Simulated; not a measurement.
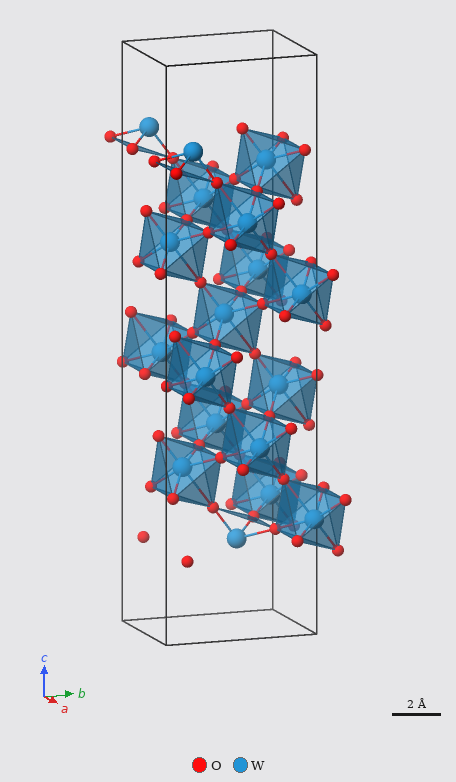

Figure 1. The structure as given in the input (polyhedral view of the cell of the calculation, with the vacuum cut short, seen slightly off an axis; polyhedra are completed across the faces of the cell). An atom can appear more than once, as a periodic image.

# Single-point calculation, with input and output: W6O17 (part 1 of 3)

The run: single-point calculation of W6O17 (slab, 46 atoms in the cell). Method and program: DFT PBE, scalar-relativistic, plane waves, PAW, no spin polarisation.

The structure derives from an entry of the Crystallography Open Database. It belongs to a series of runs on one base structure; here: repeats removed: -2.

## Output
```
Engine: dft, x86_64-unknown-linux-gnu
Pseudopotentials: kind: paw
Pseudopotential: O, paw, valence charge 6, recommended cutoff 420 eV (normal), O.paw
Pseudopotential: W, paw, valence charge 14, recommended cutoff 420 eV (normal), W.paw
Functional definition: PBE
  parameter kappa = 0.804
  parameter beta = 0.06672455060314922
  exchange = pbe_x(kappa = kappa, mu = beta*pi^2/3)
  correlation = pbe_c(beta = beta)
Crystal: 46 atoms, lattice volume = 1167.094 Å³
Basis set: ecut = 420 eV, 22743 PW (Γ), exchange–correlation on 72×90×450 points (8 copies of the dense FFT grid, shifted against one another)
Bands: 232, of which v1, the nominal top of the filled ones, is band 186 counted from 1 (185 counted from 0)
Symmetry: 2 space group operations
k-points: 9 of 20 (time reversal used)
Non-local potential: O, projectors of the file, l = 0: 2, l = 1: 2, l = 2: 1
Non-local potential: W, projectors of the file, l = 0: 3, l = 1: 2, l = 2: 2, l = 3: 1
PAW form: soft (Blöchl's): semilocal exchange-correlation on the pseudo side does not see the compensation charge
PAW one-centre angular grid: O, 110 points (default); XC on 64 Gauss nodes
PAW one-centre angular grid: W, 590 points (default); XC on 64 Gauss nodes
Initial density: superposition of atomic densities (neutral atoms: chi_scale 0, normalization atom), corrected by the library's trained network
Initial wavefunctions: pseudopotential atomic-orbital guess
Functional: x = pbe(κ = 0.804, μ = 0.2195149727645171), c = pbe(β = 0.06672455060314922)
SCF iter   1: F=—  HF=-143916.110597 eV  |F-HF|=—  |Δ(HF+E_count)|=         —  Δρ=5.23e-3  dr2=1.35e0  ethr=1.77e-3  p=-0.000 e·Å  D=-1.05e-11 V/Å  ΔV_dip=0.00 eV  dr2_dipole=1.66e-9  V_vac-E_F(+/−)=4.62/4.62 eV  ⟨swp⟩=6.3  Hψ=8321  notcnv=0  defer=173
efield: sawtooth ramp at fractional position 0.9800 (placed from the atoms, in the widest stretch of the axis that holds none; the zero of the levels goes with the place), width 0.0400; the density the first Hamiltonian is built on has a dipole p = -0.000 e·Å; the dipole correction subtracts the counter field D = -1.05e-11 V/Å, which shifts the + side's vacuum level by +0.00 eV against the − side's; the planar-averaged density in the ramp window peaks in size at 7.5e-6 e/Å³
preconditioner: auto → LDOS  [metal: Δε(μ)=0.002 eV  Ē_g=10.635 eV  σ=0.050 eV  W_gap=0.02  n_scr=220 (ndim 8)  ℏωp=18.1 eV  f_vac=0.477  D(μ)=21.57/eV (n_scr^D=126)  β→1.0]
SCF iter   2: F=—  HF=-143916.097068 eV  |F-HF|=—  |Δ(HF+E_count)|=   1.35e-2  Δρ=5.35e-3  dr2=4.01e-1  ethr=3.63e-4  p=-0.000 e·Å  D=-8.49e-6 V/Å  ΔV_dip=0.00 eV  dr2_dipole=5.75e-6  V_vac-E_F(+/−)=4.50/4.50 eV  ⟨swp⟩=2.0  Hψ=2768  notcnv=0  defer=352
SCF iter   3: F=—  HF=-143916.101405 eV  |F-HF|=—  |Δ(HF+E_count)|=   4.34e-3  Δρ=5.04e-3  dr2=3.94e-1  ethr=1.08e-4  p=-0.000 e·Å  D=-3.67e-6 V/Å  ΔV_dip=0.00 eV  dr2_dipole=2.12e-7  V_vac-E_F(+/−)=4.50/4.50 eV  ⟨swp⟩=2.0  Hψ=2986  notcnv=0  defer=352
SCF iter   4: F=—  HF=-143916.042373 eV  |F-HF|=—  |Δ(HF+E_count)|=   5.90e-2  Δρ=1.06e-3  dr2=1.91e-2  ethr=1.06e-4  p=-0.000 e·Å  D=-4.32e-6 V/Å  ΔV_dip=0.00 eV  dr2_dipole=4.36e-9  V_vac-E_F(+/−)=4.49/4.49 eV  ⟨swp⟩=2.0  Hψ=3268  notcnv=0  defer=350
SCF iter   5: F=—  HF=-143916.041152 eV  |F-HF|=—  |Δ(HF+E_count)|=   1.22e-3  Δρ=6.06e-4  dr2=6.55e-3  ethr=5.12e-6  p=-0.000 e·Å  D=-4.74e-6 V/Å  ΔV_dip=0.00 eV  dr2_dipole=6.25e-9  V_vac-E_F(+/−)=4.48/4.48 eV  ⟨swp⟩=2.0  Hψ=2835  notcnv=0  defer=350
SCF iter   6: F=—  HF=-143916.040936 eV  |F-HF|=—  |Δ(HF+E_count)|=   2.15e-4  Δρ=3.82e-4  dr2=2.95e-3  ethr=1.76e-6  p=-0.000 e·Å  D=-4.60e-6 V/Å  ΔV_dip=0.00 eV  dr2_dipole=7.37e-9  V_vac-E_F(+/−)=4.46/4.46 eV  ⟨swp⟩=2.0  Hψ=2756  notcnv=0  defer=350
SCF iter   7: F=—  HF=-143916.040939 eV  |F-HF|=—  |Δ(HF+E_count)|=   3.08e-6  Δρ=2.54e-4  dr2=1.57e-3  ethr=7.93e-7  p=-0.000 e·Å  D=-4.23e-6 V/Å  ΔV_dip=0.00 eV  dr2_dipole=3.57e-8  V_vac-E_F(+/−)=4.45/4.45 eV  ⟨swp⟩=2.0  Hψ=2613  notcnv=0  defer=350
SCF iter   8: F=—  HF=-143916.040952 eV  |F-HF|=—  |Δ(HF+E_count)|=   1.27e-5  Δρ=1.76e-4  dr2=8.32e-4  ethr=4.22e-7  p=-0.000 e·Å  D=-3.71e-6 V/Å  ΔV_dip=0.00 eV  dr2_dipole=1.04e-7  V_vac-E_F(+/−)=4.44/4.43 eV  ⟨swp⟩=2.0  Hψ=2639  notcnv=0  defer=350
SCF iter   9: F=—  HF=-143916.040938 eV  |F-HF|=—  |Δ(HF+E_count)|=   1.42e-5  Δρ=1.05e-4  dr2=2.62e-4  ethr=2.24e-7  p=-0.000 e·Å  D=-2.93e-6 V/Å  ΔV_dip=0.00 eV  dr2_dipole=6.31e-8  V_vac-E_F(+/−)=4.42/4.42 eV  ⟨swp⟩=2.0  Hψ=2290  notcnv=0  defer=350
SCF iter  10: F=—  HF=-143916.040962 eV  |F-HF|=—  |Δ(HF+E_count)|=   2.40e-5  Δρ=7.28e-5  dr2=1.03e-4  ethr=7.05e-8  p=-0.000 e·Å  D=-1.97e-6 V/Å  ΔV_dip=0.00 eV  dr2_dipole=1.13e-8  V_vac-E_F(+/−)=4.41/4.41 eV  ⟨swp⟩=2.0  Hψ=2590  notcnv=0  defer=350
SCF iter  11: F=—  HF=-143916.040964 eV  |F-HF|=—  |Δ(HF+E_count)|=   1.97e-6  Δρ=4.76e-5  dr2=4.05e-5  ethr=2.77e-8  p=-0.000 e·Å  D=-1.36e-6 V/Å  ΔV_dip=0.00 eV  dr2_dipole=1.03e-8  V_vac-E_F(+/−)=4.41/4.41 eV  ⟨swp⟩=2.0  Hψ=2619  notcnv=0  defer=350
SCF iter  12: F=—  HF=-143916.040130 eV  |F-HF|=—  |Δ(HF+E_count)|=   8.33e-4  Δρ=3.27e-5  dr2=1.42e-5  ethr=1.09e-8  p=-0.000 e·Å  D=-7.41e-7 V/Å  ΔV_dip=0.00 eV  dr2_dipole=1.61e-8  V_vac-E_F(+/−)=4.41/4.41 eV  ⟨swp⟩=2.0  Hψ=2355  notcnv=0  defer=351
SCF iter  13: F=—  HF=-143916.040135 eV  |F-HF|=—  |Δ(HF+E_count)|=   4.70e-6  Δρ=2.40e-5  dr2=9.23e-6  ethr=3.82e-9  p=-0.000 e·Å  D=-2.45e-7 V/Å  ΔV_dip=0.00 eV  dr2_dipole=1.33e-9  V_vac-E_F(+/−)=4.41/4.41 eV  ⟨swp⟩=2.0  Hψ=2651  notcnv=0  defer=351
SCF iter  14: F=—  HF=-143916.040137 eV  |F-HF|=—  |Δ(HF+E_count)|=   2.08e-6  Δρ=1.87e-5  dr2=5.41e-6  ethr=2.48e-9  p=-0.000 e·Å  D=-1.42e-8 V/Å  ΔV_dip=0.00 eV  dr2_dipole=1.02e-9  V_vac-E_F(+/−)=4.41/4.41 eV  ⟨swp⟩=2.0  Hψ=2795  notcnv=0  defer=351
SCF iter  15: F=—  HF=-143916.040138 eV  |F-HF|=—  |Δ(HF+E_count)|=   1.04e-6  Δρ=1.27e-5  dr2=2.71e-6  ethr=1.45e-9  p=0.000 e·Å  D=1.10e-7 V/Å  ΔV_dip=-0.00 eV  dr2_dipole=6.04e-10  V_vac-E_F(+/−)=4.41/4.41 eV  ⟨swp⟩=2.0  Hψ=2725  notcnv=0  defer=351
SCF iter  16: F=—  HF=-143916.040139 eV  |F-HF|=—  |Δ(HF+E_count)|=   7.66e-7  Δρ=9.03e-6  dr2=1.17e-6  ethr=7.29e-10  p=0.000 e·Å  D=1.75e-7 V/Å  ΔV_dip=-0.00 eV  dr2_dipole=1.91e-10  V_vac-E_F(+/−)=4.41/4.41 eV  ⟨swp⟩=2.0  Hψ=2269  notcnv=0  defer=351
SCF iter  17: F=—  HF=-143916.040140 eV  |F-HF|=—  |Δ(HF+E_count)|=   9.56e-7  Δρ=6.45e-6  dr2=6.02e-7  ethr=3.15e-10  p=0.000 e·Å  D=1.72e-7 V/Å  ΔV_dip=-0.00 eV  dr2_dipole=3.64e-12  V_vac-E_F(+/−)=4.41/4.41 eV  ⟨swp⟩=2.0  Hψ=2603  notcnv=0  defer=351
SCF iter  18: F=—  HF=-143916.040140 eV  |F-HF|=—  |Δ(HF+E_count)|=   2.14e-7  Δρ=3.78e-6  dr2=1.98e-7  ethr=1.62e-10  p=0.000 e·Å  D=1.54e-7 V/Å  ΔV_dip=-0.00 eV  dr2_dipole=5.05e-13  V_vac-E_F(+/−)=4.41/4.41 eV  ⟨swp⟩=2.0  Hψ=2770  notcnv=0  defer=351
SCF iter  19: F=-143916.040141 eV  HF=-143916.040140 eV  |F-HF|=2.46e-7  |Δ(HF+E_count)|=   2.61e-7  Δρ=2.43e-6  dr2=9.60e-8  ethr=2.69e-11  p=0.000 e·Å  D=1.14e-7 V/Å  ΔV_dip=-0.00 eV  dr2_dipole=1.66e-11  V_vac-E_F(+/−)=4.41/4.41 eV  ⟨swp⟩=16.9  Hψ=16460  notcnv=0
SCF 1 converged in 19 iterations: F = -143916.040141 eV  dr2 = 9.60e-8
  greatest PAW one-centre occupation: 1.000 electrons in one spin orbital (limit 2), on the W atom at site 25 (counted from 0), in its partial waves of l = 0
```

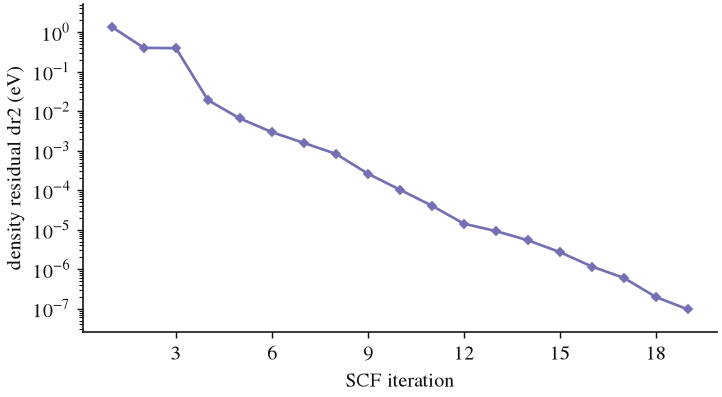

Figure 2. Convergence of the self-consistent field: density residual dr2 against the SCF iteration. The residual falls at every step.

```
WARN: The output density's exchange-correlation potential varies sharply where the density is thin. Do not read a vacuum level from v_tot or v_xc, or from such a field of the output density. On a cell that repeats whose density bears no net charge and no dipole along the vacuum's axis use v_es (v_loc + v_h of the components); under efield.dipole_correction with no amplitude use v_es + v_field, which holds any external_charges[].barrier, or the levels of the report's work_function block, which leave it out; under a non-zero efield.amplitude the vacuum is tilted and has no level; on a cell that repeats and bears such a dipole with no correction it is tilted too, and efield.dipole_correction with no amplitude gives each side of its ramp a level where efield: is served; in a cell that repeats whose density bears a net charge (total_charge, or a fill off its count) it is curved and has none; of a slab under crystal.periodic whose density bears no net charge use v_es, which has a level on each side, short of where the two are joined; of another it falls or rises all the way out and has none; of a slab beside external_charges read slab_vacuum_level instead, which it has where they leave it neutral. The grid or the basis barely resolves most such structure, and the values can differ between equally converged runs; as a rule a tighter scf.convergence.dr2_threshold does not remove it. Where the density itself ripples (under the LDA too) a higher basis.ecutwfc lessens it. The files hold the spikes' plane waves up to the density's cutoff. Files: v_tot_of_output_density and the like, and their columns of v_z.tsv (output.write_potential); v_xc_of_output_density and the like, and their columns of v_comp_z.tsv (output.write_potential_components). Measured: with its Gaussian average of σ = 0.25 Å subtracted twice, the exchange-correlation potential is over 0.1 eV at 1214 of the grid points where the equally averaged density (valence and model cores) is under 1e-3 e/Å³, and 0.583 eV at the most among them, at an averaged density of 9.7e-4 e/Å³. The input density's (outcome.potential() and, of a run that writes arrays, v_tot and v_xc) is over 0.1 eV, so measured, at 1573 points of its own thin density, 0.584 eV at the most. See output.write_potential in the manual, Limitations
SCF converged after 19 iterations
Free energy (F): -143916.040141 eV
Harris-Foulkes:  -143916.040140 eV  (|F-HF|=2.46e-7)
Internal energy: -143916.013233 eV  (E = F + TS)
E sigma→0 (E₀):  -143916.026687 eV
Entropy (-TS):   -0.026908 eV (-0.585 meV/atom)
Fermi energy:    2.231980 eV
Dipole field:    D = 0.000002 V/Å  (p = 0.000015 e·Å, saw-weighted, corrected)
Work function:   Φ+ = 4.4110 eV   Φ− = 4.4109 eV
Levels:          The Fermi level and band energies are counted from a zero that moves with the ramp; work functions are not
--- Per-component energies (eV) ---
  E_band       = -6052.225575
  E_kinetic    = 11262.907372
  E_local      = -385918.749965  (includes V_loc(G=0)·N_el)
  E_nonlocal   = 1615.594115
  E_hartree    = 187840.373869
  E_xc         = -5662.248641
  E_vxc        = -5997.026737  (∫ρ·V_xc dr)
  E_paw        = -108111.697593  (= ΣΔE_a)
  E_vpaw       = -2695.798529  (= ΣTr[D̂ρ^β])
  E_aug_tail   = 0.082462  (compensation charges beyond the density's cutoff)
  E_efield     = 0.000000  (sawtooth field / dipole correction)
  E_vefield    = 0.000000  (∫n·V_field dr)
  E_ewald      = 155057.725150
  E_smearing   = -0.026908  (= −TS)
  E_closure    = -0.000000  (closes the sum)
  Σ components = -143916.040141   (vs F -143916.040141, Δ=0.00e0)
--- Forces (eV/Å), atoms counted from 1 ---
  atom   1  O      0.00000000    -0.60368279     0.70754926
  atom   2  W      0.00000000     4.05362414     6.23098539
  atom   3  O      1.85281772    -2.88221519    -2.59925683
  atom   4  O     -1.85281772    -2.88221519    -2.59925683
  atom   5  W      0.00000000     3.04573201     0.64760208
  atom   6  O      0.00000000    -0.05401188    -2.51810160
  atom   7  O     -0.03362490    -0.07372432    -0.25570569
  atom   8  O      0.03362490    -0.07372432    -0.25570569
  atom   9  O      0.00000000     0.04556674    -0.36124387
  atom  10  W      0.00000000    -0.60585396     1.16575953
  atom  11  O      0.10739626    -0.02129457    -0.18463814
  atom  12  O     -0.10739626    -0.02129457    -0.18463814
  atom  13  W      0.00000000    -0.01636165     0.64528045
  atom  14  O      0.00000000     0.18700709    -0.30370979
  atom  15  O     -0.10902754    -0.06143922    -0.12705822
  atom  16  O      0.10902754    -0.06143922    -0.12705822
  atom  17  O      0.00000000     0.06273986    -0.13364746
  atom  18  W      0.00000000     0.00428480     0.30178041
  atom  19  O      0.02973240    -0.02246750    -0.03371759
  atom  20  O     -0.02973240    -0.02246750    -0.03371759
  atom  21  W      0.00000000     0.00446576     0.07987134
  atom  22  O      0.00000000     0.02868475    -0.06380624
  atom  23  O     -0.00000120    -0.00000020    -0.00000149
  atom  24  O      0.00000120    -0.00000020    -0.00000149
  atom  25  O      0.00000000    -0.02868269     0.06380203
  atom  26  W      0.00000000    -0.00446849    -0.07986226
  atom  27  O     -0.02973230     0.02246719     0.03371606
  atom  28  O      0.02973230     0.02246719     0.03371606
  atom  29  W      0.00000000    -0.00428327    -0.30177392
  atom  30  O      0.00000000    -0.06273323     0.13363864
  atom  31  O      0.10902558     0.06143730     0.12705592
  atom  32  O     -0.10902558     0.06143730     0.12705592
  atom  33  O      0.00000000    -0.18700890     0.30371257
  atom  34  W      0.00000000     0.01636477    -0.64528258
  atom  35  O     -0.10739726     0.02129548     0.18464003
  atom  36  O      0.10739726     0.02129548     0.18464003
  atom  37  W      0.00000000     0.60585119    -1.16576795
  atom  38  O      0.00000000    -0.04557107     0.36125078
  atom  39  O      0.03362745     0.07372636     0.25570859
  atom  40  O     -0.03362745     0.07372636     0.25570859
  atom  41  O      0.00000000     0.05400872     2.51810379
  atom  42  W      0.00000000    -3.04573235    -0.64760606
  atom  43  O     -1.85281744     2.88221496     2.59925648
  atom  44  O      1.85281744     2.88221496     2.59925648
  atom  45  W      0.00000000    -4.05362163    -6.23098553
  atom  46  O      0.00000000     0.60368340    -0.70754903
  max |Σ_I F_I| component: 1.90e-6 eV/Å
--- Stress (GPa, compression-positive) ---
        0.022982       0.000000       0.000000
        0.000000      -0.845521      -0.496152
        0.000000      -0.496152      -1.373723
  P = ⅓ Tr σ = -0.7321 GPa (-7.321 kbar)
--- Band table (eV; the first three rows and the last of 9) ---
  k-point 0: bands = ["-73.9881", "-73.9881", "-73.5642", "-73.5642", "-73.5584", "-73.5584", "-73.5243", "-73.5243", "-73.4182", "-73.4182", "-73.3981", "-73.3979", "-38.6747", "-38.6747", "-38.3345", "-38.3345", "-37.9953", "-37.9953", "-37.9314", "-37.9314", "-37.9125", "-37.9125", "-37.9023", "-37.9023", "-37.8752", "-37.8752", "-37.8592", "-37.8592", "-37.8003", "-37.7991", "-37.7978", "-37.7977", "-37.7953", "-37.7953", "-37.7700", "-37.7669", "-37.7499", "-37.7498", "-37.7485", "-37.7484",
      "-37.6650", "-37.6646", "-37.6554", "-37.6550", "-37.6314", "-37.6311", "-37.6078", "-37.6075", "-17.6344", "-17.6337", "-17.2859", "-17.2841", "-17.1316", "-17.1316", "-16.9990", "-16.8715", "-16.6554", "-16.4188", "-16.3307", "-16.3172", "-16.2779", "-16.2193", "-16.1680", "-16.1591", "-16.1227", "-16.0924", "-16.0306", "-15.9424", "-15.8929", "-15.8757", "-15.8442", "-15.7124", "-15.6559", "-15.5693", "-15.5613", "-15.5466", "-15.4585", "-15.4512", "-15.4294", "-15.3780",
      "-15.2305", "-15.2117", "-5.9011", "-5.8848", "-5.6827", "-5.6684", "-5.5188", "-5.3045", "-5.2919", "-5.2228", "-5.2193", "-4.9717", "-4.8283", "-4.8140", "-4.7347", "-4.5882", "-4.4944", "-4.4624", "-4.3636", "-4.3130", "-4.1054", "-4.0474", "-3.9992", "-3.9903", "-3.8958", "-3.8423", "-3.7961", "-3.7839", "-3.7562", "-3.7190", "-3.6426", "-3.5661", "-3.5569", "-3.4980", "-3.4940", "-3.3120", "-3.2662", "-3.1396", "-3.0565", "-3.0492",
      "-3.0442", "-2.9444", "-2.9304", "-2.9101", "-2.8925", "-2.8904", "-2.7538", "-2.6510", "-2.5273", "-2.5201", "-2.5064", "-2.3280", "-2.3017", "-2.2540", "-2.1499", "-2.0845", "-1.9582", "-1.9373", "-1.9249", "-1.9225", "-1.7681", "-1.7077", "-1.6943", "-1.6664", "-1.6023", "-1.5202", "-1.4645", "-1.4239", "-1.2960", "-1.1057", "-1.1020", "-1.0809", "-1.0807", "-0.7830", "-0.7816", "-0.6916", "-0.4885", "-0.4836", "-0.3212", "-0.2916",
      "-0.2728", "-0.2223", "-0.2128", "-0.0741", "-0.0331", "-0.0315", "0.0118", "0.0214", "0.0689", "0.0775", "0.1113", "0.1689", "0.1837", "0.2907", "0.3428", "0.3747", "0.3890", "0.3893", "0.5990", "0.6005", "0.6488", "0.8551", "1.0611", "1.2643", "1.5775", "1.6404", "2.1003", "2.1493", "2.3752", "2.5641", "2.6041", "2.8092", "3.0577", "3.2726", "3.3547", "3.3817", "3.6616", "3.8571", "3.8740", "3.9922",
      "4.0402", "4.0453", "4.2516", "4.3151", "4.4426", "4.6431", "4.6557", "4.9167", "5.0476", "5.0996", "5.2912", "5.4415", "5.4584", "5.5888", "5.6845", "5.7426", "5.7963", "5.8255", "5.8957", "5.9154", "5.9751", "6.0258", "6.1683", "6.1715", "6.2076", "6.3174", "6.4718", "6.5087", "6.7241", "6.8171", "7.1833", "7.2462"]
```

The PBE single point behind this (46 atoms in its input) took 74 s of wall time on 4 threads of Intel Xeon 6975P-C (Granite Rapids), with a peak memory of 5.3 GiB. The command was `dft run input.yaml --threads 4 --pin off --max-ram 10240MiB --backend cpu --events-out ev --progress --plain --runs-dir out`. The host was shared, and the program was a development build.
